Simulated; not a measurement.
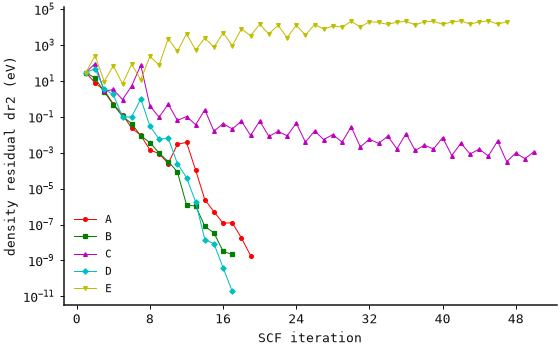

The same cell was run with different SCF settings; each curve is one run.
System: V2O5 (Pmmn, 14 atoms in the cell).
Method: DFT, PBE, PAW, plane waves, scalar-relativistic; cutoff 420 eV, 6×2×5 k-mesh, Fermi–Dirac smearing of 0.05 eV, collinear spins.
Iteration limit: 50.

A: MSR1 mixing, preconditioner resta
B: Broyden, beta 0.4, magnetisation mixing 0.4
C: Anderson, beta 0.5, history 2, no preconditioner
D: Broyden, beta 0.7, preconditioner ldos
E: Anderson, beta 1.0, history 2, no preconditioner

### Which runs converged, and in how many iterations?

Run B converged in 17 iterations. Run D converged in 17 iterations. Run A converged in 19 iterations. Run C stopped unconverged after 50 (slow, uneven descent). Run E was cut off by the time limit at iteration 47 (divergence).

The converged runs agree in energy within 1 meV per atom.

Cost: 5 timed runs behind this (inputs of 14 atoms; 2 unconverged or failed) lasted 49 s to 12 min of wall time each (median 83 s), on 2 threads of Intel Xeon Platinum 8259CL (Skylake/Cascade Lake). The hosts were shared, and the program was a development build.
